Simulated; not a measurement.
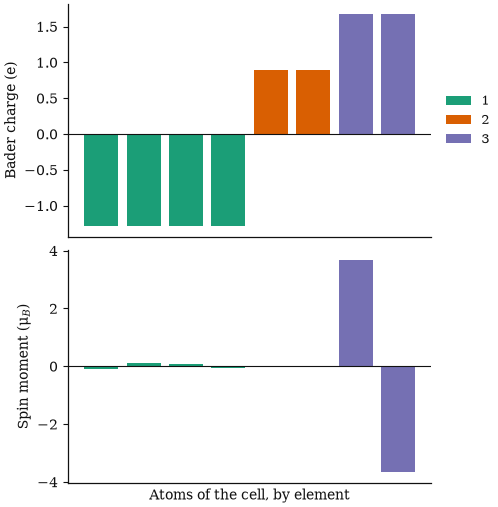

Bader charges of the atoms (positive: electrons lost), with their spin moments below.

The material is LiMnO₂, space group Pmmn, 8 atoms in the cell, a database entry, rescaled; a = 2.84 Å, b = 4.60 Å, c = 5.81 Å, α = 90.00°, β = 90.00°, γ = 90.00°.

Method: DFT with PBE, PAW plane waves, Ueff = 1.26 eV on Mn d, spin-polarised, 6×4×3 k mesh, 420 eV cutoff.

Q: Which number is which element?

A: 1 is O; 2 is Li; 3 is Mn. The Bader charges are Mn +1.67 e, Li +0.90 e and O −1.28 e.

The atoms aren't at rest in this cell (largest force 0.7 eV/Å), so the relaxed material can differ.

Run time: the run behind this (8 atoms in its input) needed 92 s of wall time on one thread (processor not recorded). The program was a development build.
